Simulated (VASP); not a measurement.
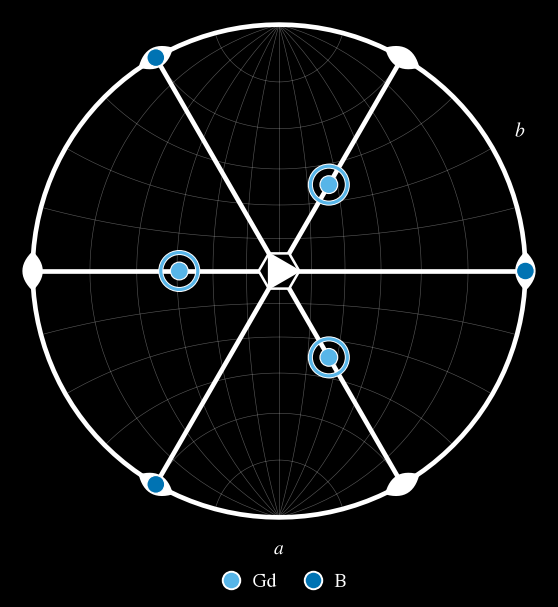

Crystal: GdB₂, the geometry relaxed with VASP Kohn-Sham DFT of a periodic cell, revPBE with D3, VASP PAW PBE potentials, recommended, 4f in core in VASP. Directions from one boron atom at (1/3, 2/3, 1/2) to its bonded neighbours, in stereographic projection down c (filled: above the plane of the page or in it, open: below). All values are computed from the atomic coordinates in the standard setting (tolerance 0.002 Å).

Neighbours are counted up to 3.42 Å for Gd, 1.95 Å for B. The symmetry elements of the site are drawn in: heavy lines are mirror planes (a heavy rim: a mirror in the plane of the page); lens, triangle, square and hexagon are 2-, 3-, 4- and 6-fold axes, a lens in an open square is −4, a triangle in an open hexagon −6; thin dashed diameters join the ends of axes that lie in the page; a small open circle marks inversion.

```
CELL_PARAMETERS angstrom
3.26621 0.00000 0.00000
-1.63311 2.82862 0.00000
0.00000 0.00000 3.89676
ATOMIC_POSITIONS crystal
Gd 0.00000 0.00000 0.00000
B 0.33333 0.66667 0.50000
B 0.66667 0.33333 0.50000
```

How many neighbours are there, and at what angles?

9: 3 B at 1.89 Å, 6 Gd at 2.71 Å. Angles between bonds: 70° (12×), 74° (6×), 92° (3×), 120° (3×), 134° (6×), 139° (6×).

What is the site's symmetry in the crystal?

Point group -6m2 (D3h), order 12: one −6 axis, three twofold axes, four mirror planes. In P6/mmm, No. 191 this is Wyckoff position 2d.

Run time: the revPBE+D3 cell relaxation behind this (6 atoms in its input) took 3.7 min of wall time on one MPI rank of Intel Xeon 6975P-C (Granite Rapids). The command was `mpirun -np 1 vasp_std > vasp.out`. The host was shared, so the time is rough.
